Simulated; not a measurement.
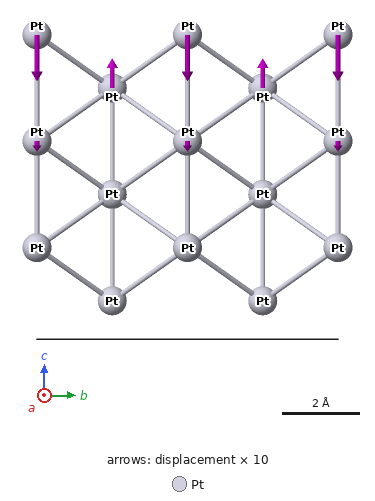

This is a constrained relaxation of a slab of composition Pt (cut from the Fm-3m phase). The starting structure is drawn; purple arrows show the displacements, magnified 10 times.

Style: ball-and-stick. Shown: the 3 × 2 repeat of the cell, outlined in the plane, without the vacuum, along the a axis.

Case: clean slab, lower half held. The slab is the (1 1 0) face of Pt. 3 atoms are held fixed.

Method: DFT PBEsol, scalar-relativistic, plane waves, PAW. Settings: plane-wave cutoff 420 eV; k-point mesh 10 × 7 × 1; occupations gaussian; smearing width 0.1 eV; no spin polarisation; dipole correction; atoms relaxed in a fixed cell; force threshold 0.03 eV/Å; at most 70 steps.

Q: Describe the change and its energy.

A: A Pt atom moves most: 0.12 Å along the normal (−c). The lattice vectors keep their values. Near-neighbour distances that change, for instance: Pt–Pt 2.770 → 2.676 Å, Pt–Pt 2.770 → 2.848 Å, Pt–Pt 2.770 → 2.824 Å, Pt–Pt 2.770 → 2.743 Å. The energy falls by 90.9 meV per cell of the calculation in 3 geometry steps. Largest force component left free by the constraints: 0.94 eV/Å at the start, 0.0047 eV/Å at the end. The run took 92 s on 2 threads of Arm Neoverse V2, on a shared host, peak memory 0.65 GiB.
